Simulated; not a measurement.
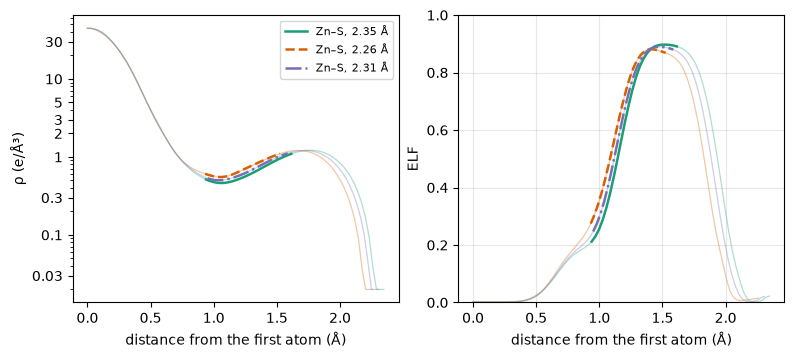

The picture shows: Zn12S11 (cell charge +2, with a compensating background) (cell with a defect). Valence pseudo-density and electron localisation function along straight lines between neighbouring atoms. Thin, pale parts lie inside the atomic spheres.

All numbers below come from DFT PBE, scalar-relativistic, plane waves, PAW.

In a PAW calculation such maps are meaningful between the atoms, not at the nuclei.

Compare the contacts.

Answer. Zn–S (2.35 Å): the density is about 0.5 e/Å³ at the midpoint; the ELF peaks at about 0.90 in the valence shell of S, 0.8 Å from its nucleus, and is about 0.55 at the midpoint.
Zn–S (2.26 Å): ρ at the midpoint is about 0.58 e/Å³; the ELF peaks at about 0.90 in the valence shell of S, 0.8 Å from its nucleus, and is about 0.60 at the midpoint.
Zn–S (2.31 Å): the density is about 0.54 e/Å³ at the midpoint; the ELF peaks at about 0.90 in the valence shell of S, 0.8 Å from its nucleus, and is about 0.60 at the midpoint.

The PBE relaxation behind this (23 atoms in its input) took 5.2 min of wall time on 4 threads of Arm Neoverse V1, with a peak memory of 1.8 GiB. The host was shared, so the time is rough. The program was a development build.
